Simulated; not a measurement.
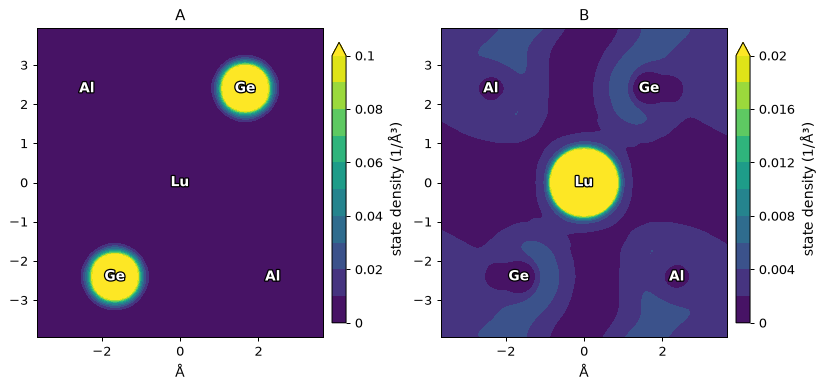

LuAl$_{2}$Ge$_{2}$: densities of the states in two energy windows, on the (110) plane of the conventional cell.

Space group P-3m1; the calculation finds a residual pressure of about 2 GPa at this fixed cell.

Theory: DFT PBE, scalar-relativistic, plane waves, PAW.

In a PAW calculation such maps are meaningful between the atoms, not at the nuclei.

> The windows, about the Fermi level, are −24.65 to −24.55 eV and −7.0 to −4.6 eV. Which panel shows which?

Panel A: −24.65 to −24.55 eV, a separate group of bands (semicore or deep states), mainly Ge 3d (over 95 %).
Panel B: −7.0 to −4.6 eV, the lower third of the occupied valence band, mainly Lu 4f (80 %) and Ge 4p (10 %).
The characters are Löwdin shares on a minimal set of atomic orbitals.

The run took 15 s on 2 threads of Arm Neoverse N1, with other jobs on the host, peak memory 0.48 GiB.
